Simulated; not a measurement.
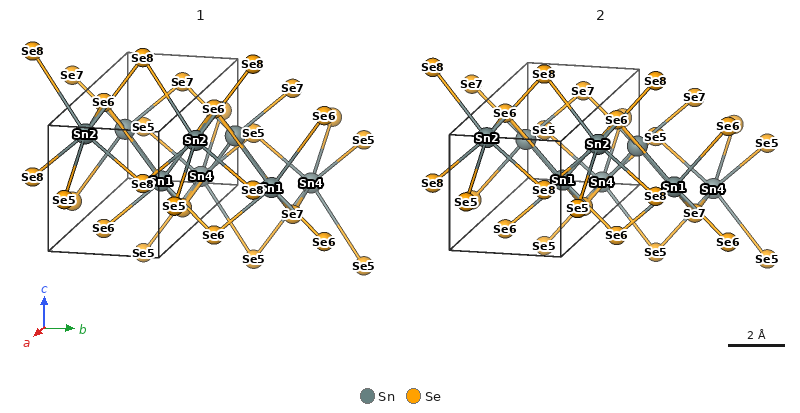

Two geometries of a crystal of SnSe (built on the database structure type), drawn at one scale. One is the start of a relaxation, the other its converged end. Style: ball-and-stick. Shown: the cell of the calculation, repeated 1 × 2 × 1 with one cell outlined, slightly off an axis.

Theory: DFT, PBEsol, plane waves, PAW. Settings: plane-wave cutoff 420 eV; k-point mesh 2 × 6 × 4; occupations fermi dirac; smearing width 0.03 eV; no spin polarisation; cell and atoms relaxed; force threshold 0.01 eV/Å; at most 120 steps.

> Which geometry has the lower energy?

Structure 2 is the relaxed one. After 6 accepted moves (7 points after the start) the energy has fallen by 22.0 meV per atom. Largest force component: 0.099 eV/Å at the start, 0.0063 eV/Å at the end. Pressure: −1.59 GPa at the start and 0.02 GPa at the end. At 1 point the geometry stayed and the basis and grid were re-selected for the new cell (energy shift of 0.3 meV per atom at most each time). The largest moves relative to the cell, 0.16 Å, are those of Sn atoms. Largest moves by element: Sn 0.16 Å, Se 0.09 Å. The drawn cell changes as follows: a 11.664 → 11.510 Å (−1.3 %), b 4.126 → 4.173 Å (+1.1 %), c 4.701 → 4.318 Å (−8.2 %); the volume changes by −8.3 %. Near-neighbour distances that change, for instance: Se–Sn 3.566 → 3.220 Å, Se–Sn 3.565 → 3.467 Å, Se–Sn 2.769 → 2.820 Å, Se–Sn 2.767 → 2.742 Å. Bond angles that change, for instance: Sn–Se–Sn 104.5° → 99.2°. The space group stays Pnma (No. 62).

Limits of the set-up: without a dispersion correction the spacing of layers or molecules that only dispersion holds together is unreliable.

Timing: the PBEsol relaxation behind this (8 atoms in its input) took 48 s (wall time) on 4 threads of Arm Neoverse V2, with a peak memory of 0.86 GiB. Command: `dft run input.yaml --threads 4 --pin off --max-ram 4608MiB --backend cpu --events-out ev --progress --plain --runs-dir out`. The host was shared, and the program was a development build.
